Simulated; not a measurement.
**Y₂In: densities and their changes**

Space group P6_3/mmc.

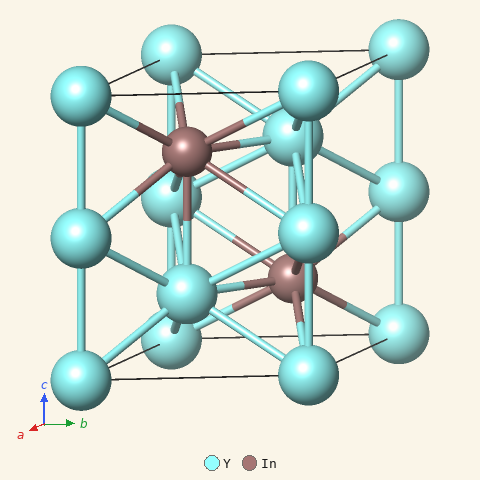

The conventional cell.

```xyz
6
Lattice="5.3700 0.0000 0.0000 -2.6850 4.6506 0.0000 0.0000 0.0000 6.7900" Properties=species:S:1:pos:R:3 pbc="T T T"
Y     0.0000    3.1004    5.0925
Y     2.6850    1.5502    1.6975
Y     0.0000    0.0000    0.0000
Y     0.0000    0.0000    3.3950
In    0.0000    3.1004    1.6975
In    2.6850    1.5502    5.0925
```

Theory: DFT PBE, scalar-relativistic, plane waves, PAW.

Core electrons are frozen (PAW), so the maps are meaningful between the atoms, not at the nuclei.

Part 1: Bonding charge

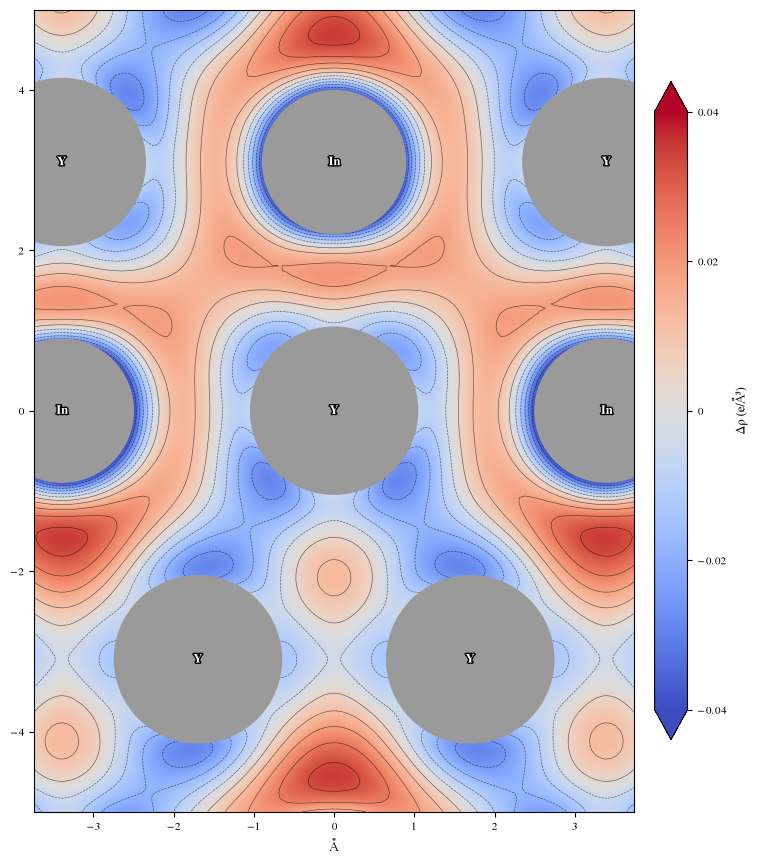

Bonding charge density, ρ(crystal) − Σ ρ(neutral atoms): a map on the (110) plane of the conventional cell, with grey discs over the atomic cores. Cores are masked to 1.0 Å (Y) and 0.9 Å (In).

Q: Describe the bonding charge.

A: In–Y (3.10 Å): Δρ is +0.018 e/Å³ at the midpoint. Y–Y (3.40 Å): Δρ is about zero at the midpoint. Over the whole cell, outside the masked cores, the largest gain, 0.03 e/Å³, lies 1.6 Å from an indium nucleus, and the largest loss lies at the edge of the masked core of In. In all about 0.20 e an atom is rearranged against the free atoms.

Part 2: One group of states

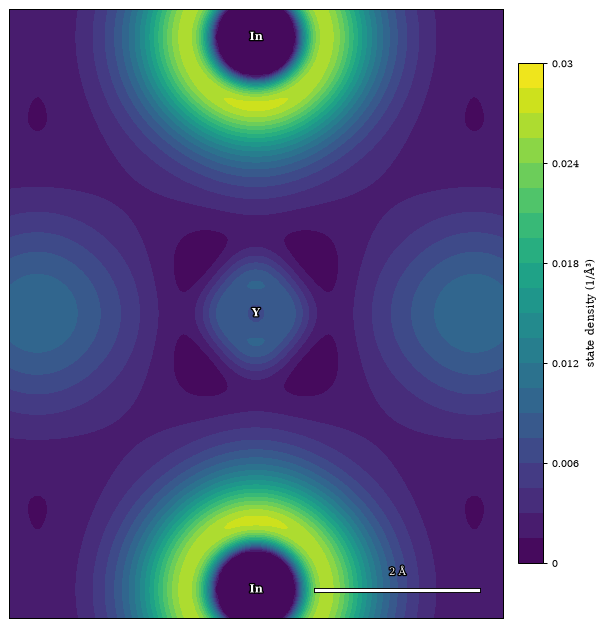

Density of the Kohn–Sham states from −7.0 to −5.0 eV about the Fermi level (a separate group of bands), scaled to one electron a cell: a map on the (100) plane of the conventional cell.

Q: What is the character of these states?

A: Löwdin projections on the PAW files' atomic orbitals give In 5s (55 %), Y 5s (20 %) and Y 4d (20 %).
- In space (atomic cells sized by Bader volumes) the density divides as In about 80 % and Y about 20 %. The two measures disagree here: the projection uses a minimal set of atomic orbitals, while the spatial cells share out diffuse density by volume.
- It nearly vanishes midway along the shortest Y–Y contact.
- The group holds 4 electrons when full, in the cell of the calculation (6 atoms).

Part 3: Change of volume

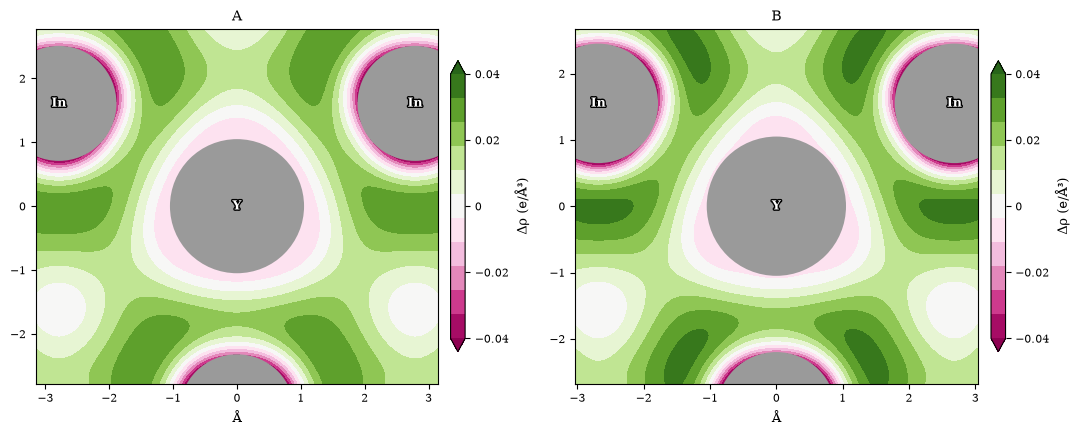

Y₂In: deformation density on the (001) plane of the conventional cell at two volumes, with the same fractional coordinates and one colour scale. Grey discs cover the cores.

Q: Which panel is the larger cell, by how much, and what changes?

A: A is the larger cell: A has 112 % of the volume of B.
- From B to A, In–Y goes from 3.10 to 3.22 Å, and Δρ at its midpoint from +0.018 to +0.016 e/Å³.
- The pressure is 0.6 GPa in B and −4.5 GPa in A.
- The rearranged charge is 0.20 e an atom in B and 0.21 e in A.

Part 4: Moving an atom

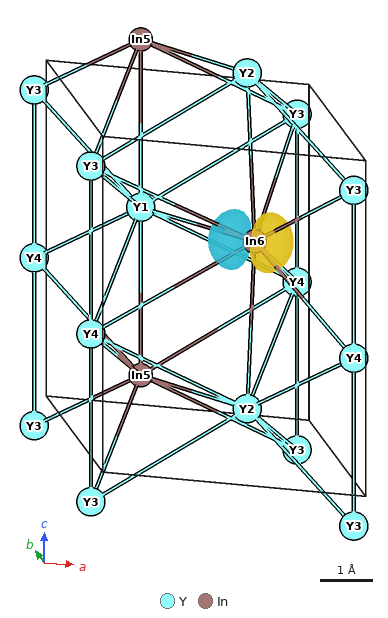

Y₂In: one atom of the 6-atom cell (and its periodic copies) was moved a little. Density after less density before, yellow at +0.8 and cyan at −0.8 e/Å³, seen at an oblique angle; cell a = 5.37 Å, b = 5.37 Å, c = 6.79 Å, α = 90.00°, β = 90.00°, γ = 120.00°. The lobes lie largely inside the PAW sphere, where the density is a smoothed one.

Q: Which atom moved, and which way?

A: In6 moved towards the yellow lobe, to the right in the picture. In the run the shift was 0.15 Å along [1 0 0] in the axes of the cell drawn.

Q: What restoring force does the calculation give for this move?

A: The force on it changes by 0.78 eV/Å along the move, against it: a stiffness of about 5.2 eV/Å² for this sublattice shift.

Part 5: Putting it together

The two pressures give a mean stiffness −ΔP/Δln V of about 45 GPa over this range, with the atoms held at their fractional positions.

Run times: 4 timed runs behind this (inputs of 6 atoms) needed 23 s to 2 min of wall time each, on 2 threads of Arm Neoverse N1. Launch command: `dft run input.yaml --threads 2 --pin off --max-ram 4096MiB --backend cpu --events-out ev --progress --plain --runs-dir out`. The hosts were shared, so the times are rough. The program was a development build.
